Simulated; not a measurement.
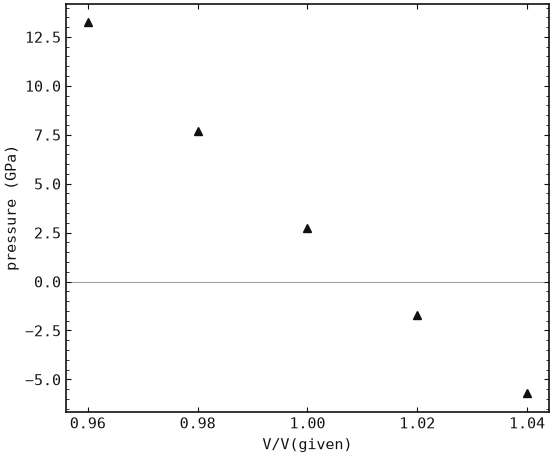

Plotted: pressure against V/V(given).

Computed with an electronic-structure code: periodic Kohn-Sham DFT of a crystal at fixed atoms, scaled to the stated factor times the given cell; pressure positive in compression. Level: PBE.

> For which of these solids was it computed?
A. SbAs, R-3m (No. 166), 25.3 Å³/atom
B. Be, P6_3/mmc (No. 194), 8.2 Å³/atom
C. MoP, P-6m2 (No. 187), 14.4 Å³/atom

C, MoP: pressure from −5.7 GPa to 13.2 GPa. The others give: SbAs, pressure from −3.273 GPa to 1.694 GPa; Be, pressure from −8.644 GPa to −0.014 GPa.

For Be, limits of the calculation: no gap: field gradients move with the k mesh; the volumes run don't bracket the minimum of the energy, so any equilibrium value is extrapolated; shape and atomic fractions are frozen while scaling, which makes layered, chain and framework solids too stiff.

For MoP, limits of the calculation: field gradient without spin-orbit coupling on heavy atoms; no gap: field gradients move with the k mesh; shape and atomic fractions are frozen while scaling, which makes layered, chain and framework solids too stiff.

For SbAs, limits of the calculation: field gradient without spin-orbit coupling on heavy atoms; no gap: field gradients move with the k mesh; no spin-orbit coupling on heavy atoms; shape and atomic fractions are frozen while scaling, which makes layered, chain and framework solids too stiff.

Run times: 15 timed runs behind this (inputs of 2 atoms) took 2.2 to 54 s of wall time each (median 5.1 s), on one thread of Arm Neoverse V1 or Intel Xeon Platinum 8488C (Sapphire Rapids). Launch command: `dft run input.yaml --threads 1 --pin off --max-ram 2048MiB --backend cpu --events-out ev --progress --plain --runs-dir out`. The hosts were shared, so the times are rough. The program was a development build.
